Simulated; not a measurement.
System: Mn.

The calculation's input:

```
crystal:
  lattice:
    - [0.0, 0.0, 4.0160139772]
    - [-4.9628821581, 1.0e-10, 0.0]
    - [2.481441079, -4.2979820249, 0.0]
  atoms:
    - { symbol: Mn, position: [0.25, 0.1666666667, 0.3333333333], spin: 4.0 }
    - { symbol: Mn, position: [0.25, 0.1666666667, 0.8333333333], spin: 4.0 }
    - { symbol: Mn, position: [0.25, 0.6666666667, 0.3333333333], spin: 4.0 }
    - { symbol: Mn, position: [0.25, 0.6666666667, 0.8333333333], spin: 4.0 }
    - { symbol: Mn, position: [0.75, 0.3333333333, 0.1666666667], spin: 4.0 }
    - { symbol: Mn, position: [0.75, 0.3333333333, 0.6666666667], spin: 4.0 }
    - { symbol: Mn, position: [0.75, 0.8333333333, 0.1666666667], spin: 4.0 }
    - { symbol: Mn, position: [0.75, 0.8333333333, 0.6666666667], spin: 4.0 }
basis:
  ecutwfc: 420
kpoints:
  mp_grid: { grid: [10, 9, 9] }
hamiltonian:
  xc: pbe
scf:
  occupations: { method: gaussian, width: 0.1 }
output:
  forces: true
  stress: true
  eigenvalues: true
  populations: true
  write_density: true
  write_potential: true
  elf: true
  volumetric_format: npy
magnetization:
  spin_polarized: true
relax:
  adjacent_minimum: "off"
  f_tol: 0.015
  max_steps: 60
  cell: { stress_tol: 0.15 }
```

Command:

```sh
dft run input.yaml --threads 1 --pin off --max-ram 2560MiB --backend cpu --events-out ev --progress --plain --runs-dir out
```

The fields are those of the relaxed geometry.

Space group P6₃/mmc; a cell that goes back to a database of computed crystals (as listed there, or changed since), not necessarily the ambient phase; the program warned that a starting moment wasn't kept; spin-polarised, but the moments vanished.

These are results of DFT PBE, scalar-relativistic, plane waves, PAW, not measurements.

> What will maps of the valence pseudo-density and electron localisation function show?

Mn–Mn (2.48 Å): ρ at the midpoint is about 0.38 e/Å³; the ELF is about 0.30 at the midpoint; no localised pair shows between them.

> Does the calculation give a band gap?

It is metallic or semimetallic at this level of theory: no gap opens.

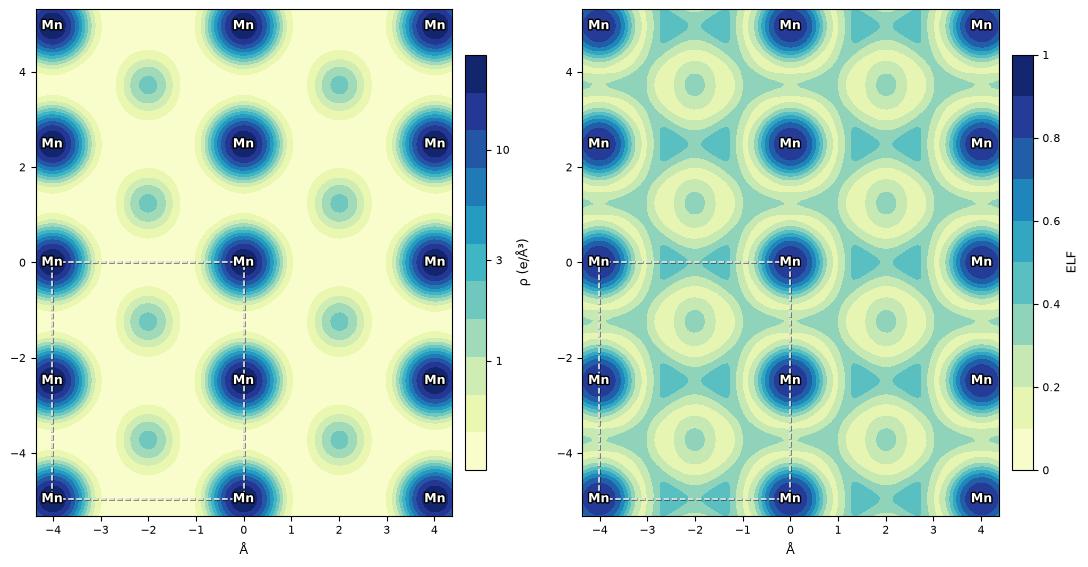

Computed valence pseudo-density and electron localisation function on the (010) plane of the calculation cell, in this order. Atoms just off the plane (Mn, 0.7 Å away) can leave unmarked features too.

Core electrons are frozen (PAW), and the valence fields are smoothed inside the atomic spheres.

Time and hardware: the PBE cell relaxation behind this (8 atoms in its input) took 2.1 min of wall time on one thread of Intel Xeon 6975P-C (Granite Rapids), with a peak memory of 1 GiB. The host was shared with other jobs. The program was a development build.
